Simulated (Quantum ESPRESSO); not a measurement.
# Pb (C2/m) in Quantum ESPRESSO: further runs

Runs on Pb. Level: LDA. Tasks: single point, equation of state.

Everything below comes from runs of Quantum ESPRESSO 7.5. Logs are shortened: lines on timing, memory, paths and dates and some standing lists are left out, and cuts for length are marked.

### Step 1. The crystal as given

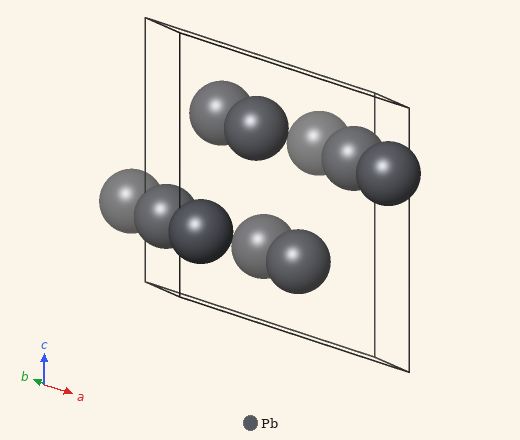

The structure, seen slightly off an axis (lead dark grey).

This isn't the form of Pb at room conditions, which is fcc.

### Step 2. Single point, LDA, 30.47 Å³/atom

File pw.in:

```
&CONTROL
  calculation = 'scf'
  prefix = 'pwscf'
  outdir = './tmp'
  pseudo_dir = './pseudo'
  tprnfor = .true.
  tstress = .true.
  disk_io = 'nowf'
/
&SYSTEM
  ibrav = 0
  nat = 2
  ntyp = 1
  ecutwfc = 45
  ecutrho = 360
  nbnd = 21
  occupations = 'smearing'
  smearing = 'fd'
  degauss = 0.00367493
/
&ELECTRONS
  conv_thr = 4d-10
  electron_maxstep = 120
  mixing_beta = 0.5
/
ATOMIC_SPECIES
Pb   207.2000 pb_lda_v1.uspp.F.UPF
CELL_PARAMETERS angstrom
   2.9765770244   -1.7145891186    0.0000000000
   2.9765770244    1.7145891186    0.0000000000
  -2.0722778132    0.0000000000    5.9707976096
ATOMIC_POSITIONS crystal
Pb     0.9085084100    0.9085084100    0.7262922000
Pb     0.0914915900    0.0914915900    0.2737078000
K_POINTS automatic
9 9 5 0 0 0
```

Potentials or basis: GBRV 1.5 LDA.

The run is started by

```console
$ OMP_NUM_THREADS=1 mpirun -n 2 pw.x -nk 2 -in pw.in > pw.out
```

pw.out:

```text
This program is part of the open-source Quantum ESPRESSO suite
     for quantum simulation of materials; please cite
         "P. Giannozzi et al., J. Phys.:Condens. Matter 21 395502 (2009);
         "P. Giannozzi et al., J. Phys.:Condens. Matter 29 465901 (2017);
         "P. Giannozzi et al., J. Chem. Phys. 152 154105 (2020);
     in publications or presentations arising from this work. More details at

     Message from routine setup:
     using ibrav=0 with symmetry is DISCOURAGED, use correct ibrav instead

     K-points division:     npool     =       2
     Subspace diagonalization in iterative solution of the eigenvalue problem:
     a serial algorithm will be used

     G-vector sticks info
     --------------------
     sticks:   dense  smooth     PW     G-vecs:    dense   smooth      PW
     Sum        1039     513    163                47465    16733    3055

     Using Slab Decomposition

     bravais-lattice index     =            0
     lattice parameter (alat)  =       6.4914  a.u.
     unit-cell volume          =     411.2786 (a.u.)^3
     number of atoms/cell      =            2
     number of atomic types    =            1
     number of electrons       =        28.00
     number of Kohn-Sham states=           21
     kinetic-energy cutoff     =      45.0000  Ry
     charge density cutoff     =     360.0000  Ry
     scf convergence threshold =      4.0E-10
     mixing beta               =       0.5000
     number of iterations used =            8  plain     mixing
     Exchange-correlation= SLA  PZ   NOGX NOGC
                           (   1   1   0   0   0   0   0)

     celldm(1)=   6.491375  celldm(2)=   0.000000  celldm(3)=   0.000000
     celldm(4)=   0.000000  celldm(5)=   0.000000  celldm(6)=   0.000000

     crystal axes: (cart. coord. in units of alat)
               a(1) = (   0.866521  -0.499140   0.000000 )
               a(2) = (   0.866521   0.499140   0.000000 )
               a(3) = (  -0.603268   0.000000   1.738179 )

     reciprocal axes: (cart. coord. in units 2 pi/alat)
               b(1) = (  0.577020 -1.001723  0.200266 )
               b(2) = (  0.577020  1.001723  0.200266 )
               b(3) = ( -0.000000  0.000000  0.575315 )

     PseudoPot. # 1 for Pb read from file:
     pb_lda_v1.uspp.F.UPF
     Pseudo is Ultrasoft + core correction, Zval = 14.0
     Generated by new atomic code, or converted to UPF format
     Using radial grid of  899 points,  6 beta functions with:
                l(1) =   0
                l(2) =   0
                l(3) =   1
                l(4) =   1
                l(5) =   2
                l(6) =   2
     Q(r) pseudized with  6 coefficients,  rinner =    1.000   1.000   1.000
                                                       1.000   1.000

     atomic species   valence    mass     pseudopotential
     Pb               14.00   207.20000     Pb( 1.00)

      4 Sym. Ops., with inversion, found

   Cartesian axes

     site n.     atom                  positions (alat units)
         1        Pb     tau(   1) = (   1.1363353   0.0000000   1.2624260  )
         2        Pb     tau(   2) = (  -0.0065603   0.0000000   0.4757532  )

     number of k points=   115  Fermi-Dirac smearing, width (Ry)=  0.0037

     Number of k-points >= 100: set verbosity='high' to print them.

     Dense  grid:    47465 G-vectors     FFT dimensions: (  40,  40,  75)

     Smooth grid:    16733 G-vectors     FFT dimensions: (  27,  27,  54)

     Check: negative core charge=   -0.000002

     Initial potential from superposition of free atoms

     starting charge      27.9964, renormalised to      28.0000

     negative rho (up, down):  3.257E-02 0.000E+00
     Starting wfcs are   18 randomized atomic wfcs +    3 random wfcs

     Self-consistent Calculation

     iteration #  1     ecut=    45.00 Ry     beta= 0.50
     Davidson diagonalization with overlap
     ethr =  1.00E-02,  avg # of iterations =  4.9

     Threshold (ethr) on eigenvalues was too large:
     Diagonalizing with lowered threshold

     Davidson diagonalization with overlap
     c_bands:  3 eigenvalues not converged
     c_bands:  1 eigenvalues not converged
     c_bands:  1 eigenvalues not converged
     ethr =  2.58E-05,  avg # of iterations =  6.1

     negative rho (up, down):  3.280E-02 0.000E+00

     total energy              =    -328.04976239 Ry
     estimated scf accuracy    <       0.00735513 Ry

     iteration #  2     ecut=    45.00 Ry     beta= 0.50
     Davidson diagonalization with overlap
     c_bands:  1 eigenvalues not converged
     ethr =  2.63E-05,  avg # of iterations =  2.2

     negative rho (up, down):  3.307E-02 0.000E+00

     total energy              =    -328.05084219 Ry
     estimated scf accuracy    <       0.00115640 Ry

     iteration #  3     ecut=    45.00 Ry     beta= 0.50
     Davidson diagonalization with overlap
     c_bands:  3 eigenvalues not converged
     c_bands:  2 eigenvalues not converged
     c_bands:  2 eigenvalues not converged
     ethr =  4.13E-06,  avg # of iterations =  3.9

     negative rho (up, down):  3.331E-02 0.000E+00

     total energy              =    -328.05108422 Ry
     estimated scf accuracy    <       0.00028145 Ry

     iteration #  4     ecut=    45.00 Ry     beta= 0.50
     Davidson diagonalization with overlap
     c_bands:  2 eigenvalues not converged
     c_bands:  3 eigenvalues not converged
     c_bands:  1 eigenvalues not converged
     c_bands:  2 eigenvalues not converged
     c_bands:  2 eigenvalues not converged
     c_bands:  2 eigenvalues not converged
     c_bands:  1 eigenvalues not converged
     c_bands:  1 eigenvalues not converged
     c_bands:  2 eigenvalues not converged
     c_bands:  3 eigenvalues not converged
     c_bands:  2 eigenvalues not converged
     c_bands:  3 eigenvalues not converged
     ethr =  1.01E-06,  avg # of iterations =  9.2

     negative rho (up, down):  3.358E-02 0.000E+00

     total energy              =    -328.05115798 Ry
     estimated scf accuracy    <       0.00001604 Ry

     iteration #  5     ecut=    45.00 Ry     beta= 0.50
     Davidson diagonalization with overlap
     c_bands:  3 eigenvalues not converged
     c_bands:  1 eigenvalues not converged
     c_bands:  1 eigenvalues not converged
     c_bands:  2 eigenvalues not converged
     ethr =  5.73E-08,  avg # of iterations =  9.8

     negative rho (up, down):  3.371E-02 0.000E+00

     total energy              =    -328.05117165 Ry
     estimated scf accuracy    <       0.00000060 Ry

     iteration #  6     ecut=    45.00 Ry     beta= 0.50
     Davidson diagonalization with overlap
     c_bands:  2 eigenvalues not converged
     c_bands:  1 eigenvalues not converged
     c_bands:  2 eigenvalues not converged
     ethr =  2.14E-09,  avg # of iterations =  6.0

     negative rho (up, down):  3.372E-02 0.000E+00

     total energy              =    -328.05117193 Ry
     estimated scf accuracy    <       0.00000002 Ry

     iteration #  7     ecut=    45.00 Ry     beta= 0.50
     Davidson diagonalization with overlap
     ethr =  5.66E-11,  avg # of iterations =  4.6

     negative rho (up, down):  3.372E-02 0.000E+00

     total energy              =    -328.05117194 Ry
     estimated scf accuracy    <          8.0E-10 Ry

     iteration #  8     ecut=    45.00 Ry     beta= 0.50
     Davidson diagonalization with overlap
     c_bands:  2 eigenvalues not converged
     ethr =  2.86E-12,  avg # of iterations =  3.8

     negative rho (up, down):  3.372E-02 0.000E+00

     End of self-consistent calculation

     Number of k-points >= 100: set verbosity='high' to print the bands.

     the Fermi energy is    10.7579 ev

!    total energy              =    -328.05117194 Ry
     estimated scf accuracy    <          5.4E-11 Ry
     smearing contrib. (-TS)   =      -0.00056339 Ry
     internal energy E=F+TS    =    -328.05060855 Ry

     The total energy is F=E-TS. E is the sum of the following terms:
     one-electron contribution =     -66.90827917 Ry
     hartree contribution      =      54.67952255 Ry
     xc contribution           =    -126.25828311 Ry
     ewald contribution        =    -189.56356882 Ry

     convergence has been achieved in   8 iterations

     negative rho (up, down):  3.372E-02 0.000E+00

     Forces acting on atoms (cartesian axes, Ry/au):

     atom    1 type  1   force =     0.00111751   -0.00000000   -0.00259388
     atom    2 type  1   force =    -0.00111751    0.00000000    0.00259388

     Total force =     0.003994     Total SCF correction =     0.000007

     Computing stress (Cartesian axis) and pressure

     negative rho (up, down):  3.372E-02 0.000E+00
          total   stress  (Ry/bohr**3)                   (kbar)     P=       -9.36
  -0.00006493   0.00000000   0.00000174           -9.55        0.00        0.26
   0.00000000  -0.00005919   0.00000000            0.00       -8.71        0.00
   0.00000174  -0.00000000  -0.00006678            0.26       -0.00       -9.82

=------------------------------------------------------------------------------=
   JOB DONE.
=------------------------------------------------------------------------------=
```

Wall time 54 s (2 MPI ranks of Arm Neoverse V1, shared host); peak memory 0.34 GiB.

What came out:

* Free energy: -4463.3636 eV
* Pressure: -0.9 GPa
* Largest force: 0.073 eV/Å
* Band gap on the k mesh: none (metal or under the smearing width)

### Step 3. Single point, LDA, 31.12 Å³/atom

Edit pw.in of step 2 so:

```diff
@@ -28,5 +28,5 @@
 CELL_PARAMETERS angstrom
-   2.9765770244   -1.7145891186    0.0000000000
-   2.9765770244    1.7145891186    0.0000000000
-  -2.0722778132    0.0000000000    5.9707976096
+   2.9975395250   -1.7266640877    0.0000000000
+   2.9975395250    1.7266640877    0.0000000000
+  -2.0868717998    0.0000000000    6.0128468655
 ATOMIC_POSITIONS crystal
```

Potentials or basis: GBRV 1.5 LDA.

The run is started by

```console
$ OMP_NUM_THREADS=1 mpirun -n 2 pw.x -nk 2 -in pw.in > pw.out
```

It took 55 s on 2 MPI ranks of Arm Neoverse V1, shared host; peak memory 0.34 GiB.

It converged, with:

- Free energy: -4463.3531 eV
- Pressure: -1.9 GPa
- Largest force: 0.111 eV/Å
- Band gap on the k mesh: none (metal or under the smearing width)

### Step 4. Single point, LDA, 31.77 Å³/atom

Edit pw.in of step 3 so:

```diff
@@ -28,5 +28,5 @@
 CELL_PARAMETERS angstrom
-   2.9975395250   -1.7266640877    0.0000000000
-   2.9975395250    1.7266640877    0.0000000000
-  -2.0868717998    0.0000000000    6.0128468655
+   3.0182128647   -1.7385724922    0.0000000000
+   3.0182128647    1.7385724922    0.0000000000
+  -2.1012644739    0.0000000000    6.0543160853
 ATOMIC_POSITIONS crystal
```

The run is started by

```console
$ OMP_NUM_THREADS=1 mpirun -n 2 pw.x -nk 2 -in pw.in > pw.out
```

Run time: 54 s. Hardware: 2 MPI ranks of Arm Neoverse V1, shared host; peak memory 0.34 GiB.

The run converged. Its results:

- Free energy: -4463.3355 eV
- Pressure: -2.7 GPa
- Largest force: 0.147 eV/Å
- Band gap on the k mesh: none (metal or under the smearing width)

### Step 5. Single point, LDA, 32.42 Å³/atom

Edit pw.in of step 4 so:

```diff
@@ -28,5 +28,5 @@
 CELL_PARAMETERS angstrom
-   3.0182128647   -1.7385724922    0.0000000000
-   3.0182128647    1.7385724922    0.0000000000
-  -2.1012644739    0.0000000000    6.0543160853
+   3.0386068135   -1.7503199600    0.0000000000
+   3.0386068135    1.7503199600    0.0000000000
+  -2.1154626375    0.0000000000    6.0952248674
 ATOMIC_POSITIONS crystal
```

The run is started by

```console
$ OMP_NUM_THREADS=1 mpirun -n 2 pw.x -nk 2 -in pw.in > pw.out
```

Wall time 56 s (2 MPI ranks of Arm Neoverse V1, shared host); peak memory 0.36 GiB.

The run converged. Its results:

* Free energy: -4463.3117 eV
* Pressure: -3.4 GPa
* Largest force: 0.180 eV/Å
* Band gap on the k mesh: none (metal or under the smearing width)

### Step 6. Single point, LDA, 33.07 Å³/atom

Edit pw.in of step 5 so:

```diff
@@ -28,5 +28,5 @@
 CELL_PARAMETERS angstrom
-   3.0386068135   -1.7503199600    0.0000000000
-   3.0386068135    1.7503199600    0.0000000000
-  -2.1154626375    0.0000000000    6.0952248674
+   3.0587306239   -1.7619118207    0.0000000000
+   3.0587306239    1.7619118207    0.0000000000
+  -2.1294727321    0.0000000000    6.1355917714
 ATOMIC_POSITIONS crystal
```

Potentials or basis: GBRV 1.5 LDA.

The run is started by

```console
$ OMP_NUM_THREADS=1 mpirun -n 2 pw.x -nk 2 -in pw.in > pw.out
```

It took 62 s on 2 MPI ranks of Arm Neoverse V1, shared host; peak memory 0.36 GiB.

It converged, with:

```yaml
Free_energy: -4463.2825 eV
Pressure: -4.0 GPa
Largest_force: 0.212 eV/Å
Band_gap_on_the_k_mesh: none (metal or under the smearing width)
```

### Step 7. Single point, LDA, 33.71 Å³/atom

Edit pw.in of step 6 so:

```diff
@@ -28,5 +28,5 @@
 CELL_PARAMETERS angstrom
-   3.0587306239   -1.7619118207    0.0000000000
-   3.0587306239    1.7619118207    0.0000000000
-  -2.1294727321    0.0000000000    6.1355917714
+   3.0785930676   -1.7733531272    0.0000000000
+   3.0785930676    1.7733531272    0.0000000000
+  -2.1433008646    0.0000000000    6.1754343928
 ATOMIC_POSITIONS crystal
```

The run is started by

```console
$ OMP_NUM_THREADS=1 mpirun -n 2 pw.x -nk 2 -in pw.in > pw.out
```

It took 58 s on 2 MPI ranks of Arm Neoverse V1, shared host; peak memory 0.36 GiB.

Results (log left out):

| Property | Result |
| --- | --- |
| Free energy | -4463.2484 eV |
| Pressure | -4.6 GPa |
| Largest force | 0.239 eV/Å |
| Band gap on the k mesh | none (metal or under the smearing width) |

### Step 8. Single point, LDA, 34.36 Å³/atom

Edit pw.in of step 7 so:

```diff
@@ -28,5 +28,5 @@
 CELL_PARAMETERS angstrom
-   3.0785930676   -1.7733531272    0.0000000000
-   3.0785930676    1.7733531272    0.0000000000
-  -2.1433008646    0.0000000000    6.1754343928
+   3.0982024693   -1.7846486746    0.0000000000
+   3.0982024693    1.7846486746    0.0000000000
+  -2.1569528306    0.0000000000    6.2147694303
 ATOMIC_POSITIONS crystal
```

The run is started by

```console
$ OMP_NUM_THREADS=1 mpirun -n 2 pw.x -nk 2 -in pw.in > pw.out
```

It took 64 s on 2 MPI ranks of Arm Neoverse V1, shared host; peak memory 0.38 GiB.

Results (log left out):

| Item | Value |
| --- | --- |
| Free energy | -4463.2101 eV |
| Pressure | -5.1 GPa |
| Largest force | 0.266 eV/Å |
| Band gap on the k mesh | none (metal or under the smearing width) |

### Step 9. Equation of state, LDA

Potentials or basis: GBRV 1.5 LDA.

This step only gathers the single runs of the series.

What came out:

```yaml
Equilibrium_volume: "29.96 Å³/atom (rough: see the caveat)"
Bulk_modulus_at_fixed_shape_and_positions: 51 GPa (rough)
```

Energy against volume, from the lowest point:
| volume (Å³/atom) | energy (meV/atom) |
| --- | --- |
| 30.473 | 0.00 |
| 31.121 | 5.25 |
| 31.769 | 14.03 |
| 32.418 | 25.93 |
| 33.066 | 40.56 |
| 33.714 | 57.61 |
| 34.363 | 76.76 |

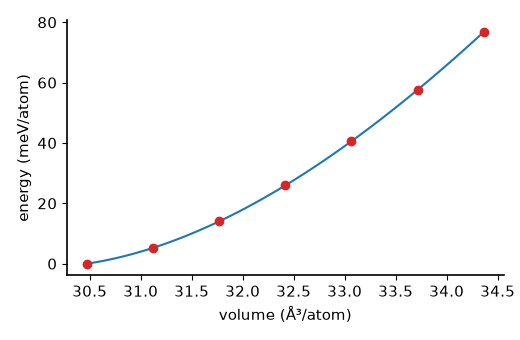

Energy against volume with the fitted curve.

Caveat: the minimum lies outside the volumes run; the cell was scaled at fixed shape and fractional positions, which overstates the stiffness of a crystal with free parameters, most of all of layers and chains. The run has no spin-orbit coupling, so splittings on Pb are missing.
